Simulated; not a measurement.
# Run report: Zr, single-point calculation

Zr (I4/mmm, 1 atom in the cell), computed with DFT r2SCAN, scalar-relativistic, plane waves, PAW, no spin polarisation.

The structure derives from an entry of the Crystallography Open Database. It belongs to a series of runs on one base structure; here: strain -0.040 along x and y, +0.000 along z, atoms carried along.

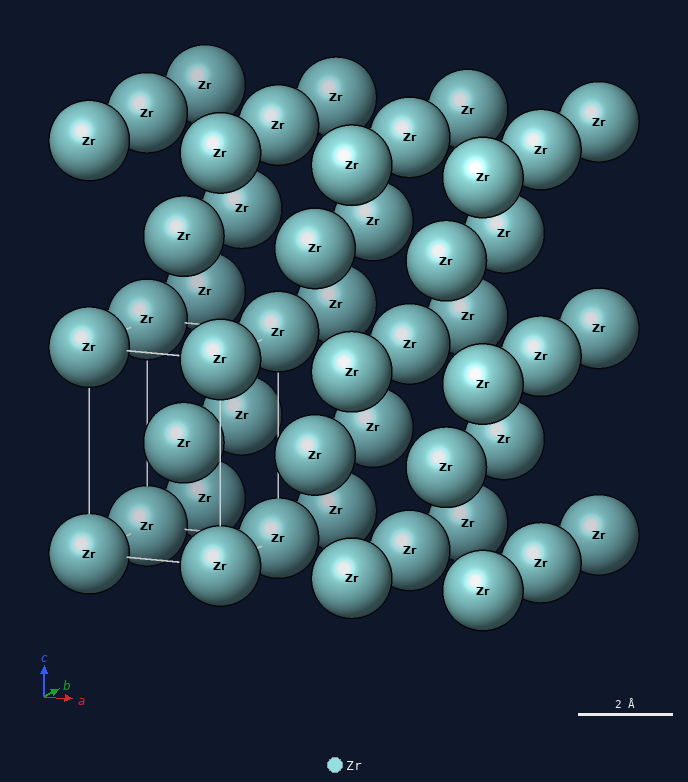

*The input geometry (spheres-only view of the cell 2 times as large as that of the calculation, set on its symmetry axes, repeated 3 × 2 × 2, seen slightly off an axis).*

## Key numbers

| quantity | value |
| --- | --- |
| outcome | converged |
| space group (tolerance 0.01 Å) | I4/mmm (139) |
| electrons treated | 12 |
| free energy | −4194.9070 eV |
| Fermi energy | 15.558 eV |
| gap on the k-point mesh | none (metallic) |
| pressure | 10.28 GPa |
| largest force (length of the vector) | under 0.001 eV/Å |
| hardware | 1 thread of an x86-64 CPU, shared host |
| wall time | 7.5 s |
| peak memory | 0.53 GiB |

The cell is under a pressure of 10.3 GPa at this level, so it is not at its equilibrium volume.

## The input
```yaml
crystal:
  lattice:
    - [0.0, 2.1648, 2.255]
    - [2.1648, 0.0, 2.255]
    - [2.1648, 2.1648, 0.0]
  atoms:
    - { symbol: Zr, position: [0.0, 0.0, 0.0] }
basis:
  ecutwfc: 500
kpoints:
  mp_grid: { grid: [18, 18, 18] }
hamiltonian:
  xc: r2scan
scf:
  occupations: { method: gaussian, width: 0.15 }
output:
  forces: true
  stress: true
  eigenvalues: true
```

## Log
```
Engine: dft, x86_64-unknown-linux-gnu
Pseudopotentials: kind: paw
Pseudopotential: Zr, paw, valence charge 12, recommended cutoff 500 eV (meta_gga), Zr.paw
Functional definition: r2SCAN
  parameter k0 = 0.174
  parameter k1 = 0.065
  parameter a1 = 4.9479
  exchange = r2scan_x(k0 = k0, k1 = k1, a1 = a1)
  correlation = r2scan_c
Crystal: 1 atoms, lattice volume = 21.135 Å³
Basis set: ecut = 500 eV, 533 PW (Γ), exchange–correlation on 96×96×96 points (64 copies of the dense FFT grid, shifted against one another)
Bands: 10, of which v1, the nominal top of the filled ones, is band 6 counted from 1 (5 counted from 0)
Symmetry: 16 space group operations
Space group: I4/mmm (ITA 139), of the structure as read, at distance tolerance 2.8e-5 Å
k-points: 480 of 5832
Non-local potential: Zr, projectors of the file, l = 0: 3, l = 1: 2, l = 2: 2, l = 3: 2
PAW form: soft (Blöchl's): semilocal exchange-correlation on the pseudo side does not see the compensation charge
PAW frozen core: Zr, regenerated for the run's functional (the file was generated under x = pbe(κ = 0.804, μ = 0.2195149727645171), c = pbe(β = 0.06672455060314922))
PAW one-centre angular grid: Zr, 590 points (default); XC on 160 Gauss nodes
Initial density: superposition of atomic densities (neutral atoms: chi_scale 0, normalization atom), corrected by the library's trained network
Initial wavefunctions: pseudopotential atomic-orbital guess
Functional: x = r2scan, c = r2scan; τ floored in thin density (d = 2e-4 eV/Å³)
SCF iter   1: F=—  HF=-4194.866521 eV  |F-HF|=—  |Δ(HF+E_count)|=         —  Δρ=6.97e-3  dr2=7.63e-3  dr2_τ=6.92e-3  ethr=1.77e-3  ⟨swp⟩=5.0  Hψ=27043  notcnv=0
preconditioner: auto → none  [metal: Δε(μ)=0.007 eV  Ē_g=5.779 eV  σ=0.150 eV  W_gap=0.03  n_scr=8 (ndim 8)  ℏωp=16.2 eV  f_vac=0.000  D(μ)=1.15/eV (n_scr^D=14)  sad-step TF]
SCF iter   2: F=—  HF=-4194.906345 eV  |F-HF|=—  |Δ(HF+E_count)|=   3.98e-2  Δρ=4.42e-3  dr2=3.17e-3  dr2_τ=1.75e-4  ethr=6.35e-5  ⟨swp⟩=2.6  Hψ=13227  notcnv=0  defer=5
SCF iter   3: F=—  HF=-4194.906914 eV  |F-HF|=—  |Δ(HF+E_count)|=   5.69e-4  Δρ=3.42e-4  dr2=1.03e-5  dr2_τ=1.52e-5  ethr=2.64e-5  ⟨swp⟩=2.3  Hψ=7094  notcnv=0  defer=5
SCF iter   4: F=—  HF=-4194.907007 eV  |F-HF|=—  |Δ(HF+E_count)|=   9.30e-5  Δρ=1.04e-4  dr2=1.02e-6  dr2_τ=1.11e-7  ethr=8.56e-8  ⟨swp⟩=2.0  Hψ=7790  notcnv=0  defer=5
iter 5 did not close the SCF: its close was put off for the readings that it lacked (scf_convergence_deferred on its scf_iter line)
SCF iter   5: F=-4194.907011 eV  HF=-4194.907011 eV  |F-HF|=3.87e-8  |Δ(HF+E_count)|=   3.37e-6  Δρ=1.18e-5  dr2=1.47e-8  dr2_τ=3.52e-9  ethr=8.49e-9  ⟨swp⟩=2.0  Hψ=7709  notcnv=0  defer=5
SCF iter   6: F=-4194.907011 eV  HF=-4194.907011 eV  |F-HF|=3.17e-9  |Δ(HF+E_count)|=   4.12e-8  Δρ=3.87e-6  dr2=1.78e-9  dr2_τ=2.57e-10  ethr=1.23e-10  ⟨swp⟩=2.0  Hψ=15862  notcnv=0
SCF 1 converged in 6 iterations: F = -4194.907011 eV  dr2 = 1.78e-9
  greatest PAW one-centre occupation: 0.989 electrons in one spin orbital (limit 2), on the Zr atom at site 0 (counted from 0), in its partial waves of l = 0
SCF converged after 6 iterations
Free energy (F): -4194.907011 eV
Harris-Foulkes:  -4194.907011 eV  (|F-HF|=3.17e-9)
Internal energy: -4194.894135 eV  (E = F + TS)
E sigma→0 (E₀):  -4194.900573 eV
Entropy (-TS):   -0.012876 eV (-12.876 meV/atom)
Fermi energy:    15.558467 eV
--- Per-component energies (eV) ---
  E_band       = -85.317250
  E_kinetic    = 334.875762
  E_local      = -579.378334  (includes V_loc(G=0)·N_el)
  E_nonlocal   = 80.584009
  E_hartree    = 179.711274
  E_xc         = -156.159780
  E_vxc        = -211.952605  (∫ρ·V_xc dr)
  E_paw        = -2971.335628  (= ΣΔE_a)
  E_vpaw       = -81.451711  (= ΣTr[D̂ρ^β])
  E_aug_tail   = 0.000009  (compensation charges beyond the density's cutoff)
  E_vtau       = 12.582669  (kinetic-family band-sum trace: ∫τ·v_τ [+ j·A + Jᵃ·Aᵃ] dr)
  E_ewald      = -1083.026705
  E_core_change = -0.164742  (= ΣΔE_core)
  E_smearing   = -0.012876  (= −TS)
  E_closure    = -0.000000  (closes the sum)
  Σ components = -4194.907011   (vs F -4194.907011, Δ=0.00e0)
--- Forces (eV/Å), atoms counted from 1 ---
  atom   1  Zr     0.00000000     0.00000000     0.00000000
  max |Σ_I F_I| component: 4.93e-32 eV/Å
--- Stress (GPa, compression-positive) ---
       10.741422      -0.000000      -0.000000
       -0.000000      10.741422       0.000000
       -0.000000       0.000000       9.343161
  P = ⅓ Tr σ = 10.2753 GPa (102.753 kbar)
--- Band table (eV; the first three rows and the last of 480) ---
  k-point 0: bands = ["-34.6589", "-11.3018", "-11.2922", "-11.2922", "9.5529", "16.4006", "16.8718", "16.8718", "19.2639", "19.9592"]
  k-point 1: bands = ["-34.6522", "-11.3407", "-11.3048", "-11.2963", "9.6703", "16.3952", "16.8110", "16.9276", "19.2132", "19.8868"]
  k-point 2: bands = ["-34.6328", "-11.4689", "-11.3235", "-11.3083", "10.0077", "16.2359", "16.7994", "17.0773", "19.1069", "19.7109"]
  k-point 479: bands = ["-34.3809", "-12.5713", "-11.7142", "-11.7142", "12.0596", "12.9973", "18.7495", "21.7507", "22.1984", "22.1984"]
```
